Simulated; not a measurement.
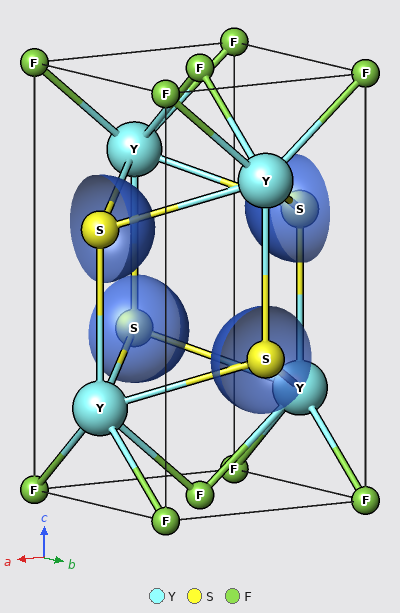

The picture shows: YSF. Density of the Kohn–Sham states from −12.7 to −11.3 eV about the valence-band maximum (a separate group of bands), scaled to one electron a cell: blue surface at 0.06 1/Å³, in the conventional cell seen at an oblique angle.

Space group P4/nmm. The cell comes from a database of computed structures, not from a measurement.

The calculation used DFT r2SCAN, scalar-relativistic, plane waves, PAW.

In a PAW calculation such maps are meaningful between the atoms, not at the nuclei.

> Describe these states.

Projected on a minimal set of atomic orbitals (Löwdin), they are S 3s (80 %) and Y 4d (10 %). In space (atomic cells sized by Bader volumes) the density divides as S about 95 %, Y little and F little. It nearly vanishes midway along the shortest F–Y contact. The group holds 4 electrons when full, in the cell of the calculation (6 atoms).

The run took 14 s on 2 threads of Arm Neoverse N1 (shared host), peak memory 0.59 GiB.
